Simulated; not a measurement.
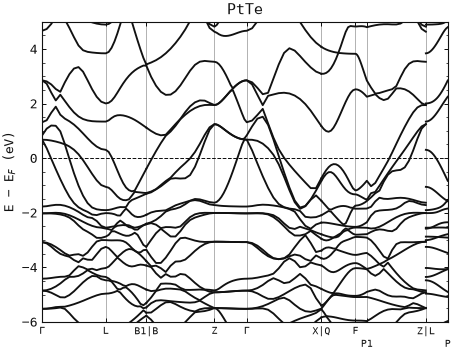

Band structure. Energies are counted from the Fermi level.

> Which Bravais lattice do the labels of the path belong to?

A rhombohedral lattice: the path Γ–L–B1|B–Z–Γ–X|Q–F–P1–Z|L–P runs through the special points of its Brillouin zone.

System: PtTe, space group R-3m, 4 atoms in the primitive cell.

```xyz
4
Lattice="1.9816 1.1441 6.6610 -1.9816 1.1441 6.6610 0.0000 -2.2881 6.6610" Properties=species:S:1:pos:R:3 pbc="T T T"
Pt    0.0000    0.0000    2.5911
Pt    0.0000    0.0000   17.3920
Te    0.0000    0.0000    8.0332
Te    0.0000    0.0000   11.9499
```

Computed with an electronic-structure code: revPBE, built-in PAW, no spin polarisation, no spin-orbit coupling, 8×8×8 k mesh, 420 eV cutoff, Fermi-Dirac smearing of 0.05 eV.

> Is there a gap at the Fermi level?

A metal: 4 bands cross the Fermi level along this path.

> On which lines of the path do bands cross the Fermi level?

Bands cross the Fermi level on Γ–L, L–B1, B–Z, Z–Γ, Γ–X, P1–Z and L–P, and not on Q–F and F–P1.

> Which levels at F lie nearest to the Fermi level?

At F the nearest levels lie 1.18 eV below and 2.52 eV above the Fermi level.

Spin-orbit coupling is left out, which matters for Pt and Te. The PAW data sets were made with another functional. The cell is at 7 GPa in this functional. In reduced coordinates of the cell that was run, L is (0.5, 0, 0), B1 is (0.5, 0.186, −0.186), B is (0.814, 0.5, 0.186), Z is (0.5, 0.5, 0.5), X is (0.343, 0, −0.343), Q is (0.657, 0.343, 0), F is (0.5, 0.5, 0), P1 is (0.657, 0.657, 0.186) and P is (0.814, 0.343, 0.343).

Time and hardware: the revPBE band structure behind this (4 atoms in its input) took 14 s of wall time on 2 threads of Intel Xeon Platinum 8259CL (Skylake/Cascade Lake), with a peak memory of 0.58 GiB. Launch command: `dft run input.yaml --threads 2 --pin off --max-ram 5632MiB --backend cpu --events-out ev --progress --plain --runs-dir out`. The host was shared with other jobs. The program was a development build.
